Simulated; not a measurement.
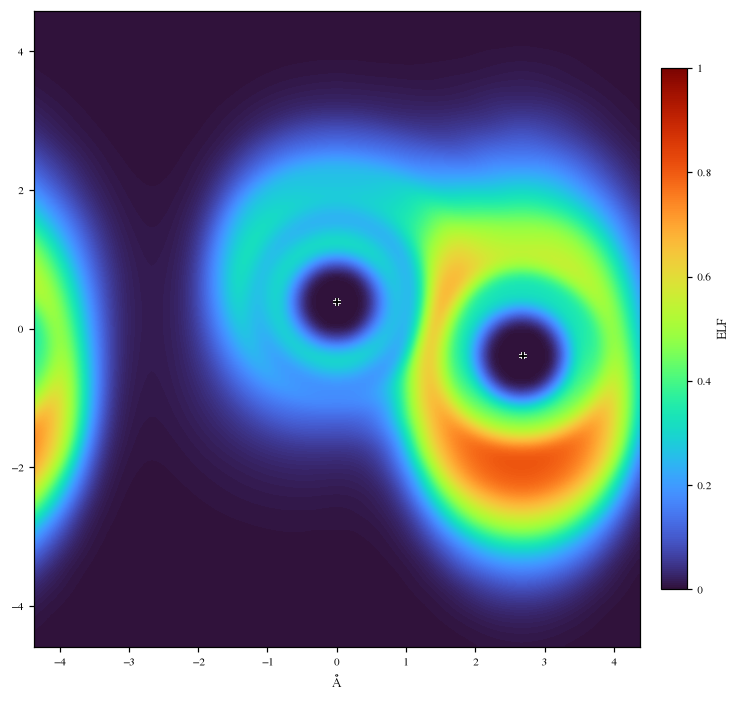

The electron localisation function on a plane through atoms (crosses mark nuclei in the plane).

Computed with DFT PBE+D3(BJ), scalar-relativistic, plane waves, PAW.

Candidates:
A. InSb (slab), a = 4.64 Å, b = 4.64 Å, c = 28.00 Å, α = 90.00°, β = 90.00°, γ = 120.00°. 
B. CF (slab), a = 2.55 Å, b = 2.55 Å, c = 32.00 Å, α = 90.00°, β = 90.00°, γ = 120.00°. Changed on purpose from its base cell (biaxial strain -0.020, atoms relaxed).
C. Na, a = 4.08 Å, b = 4.08 Å, c = 4.08 Å, α = 90.00°, β = 90.00°, γ = 90.00°. Space group Im-3m; computed without spin polarisation.

Q: Which candidate gave the map?

A: Candidate A: InSb on the (110) plane of the calculation cell, a cut from vacuum to vacuum, which holds In and Sb. In–Sb (2.79 Å): the ELF is about 0.60 at the midpoint.

Cost: 3 timed runs behind this took 1.2 to 30 s of wall time each, on 1 to 4 threads of Arm Neoverse V1 (where recorded). Some hosts were shared with other jobs. The program was a development build.
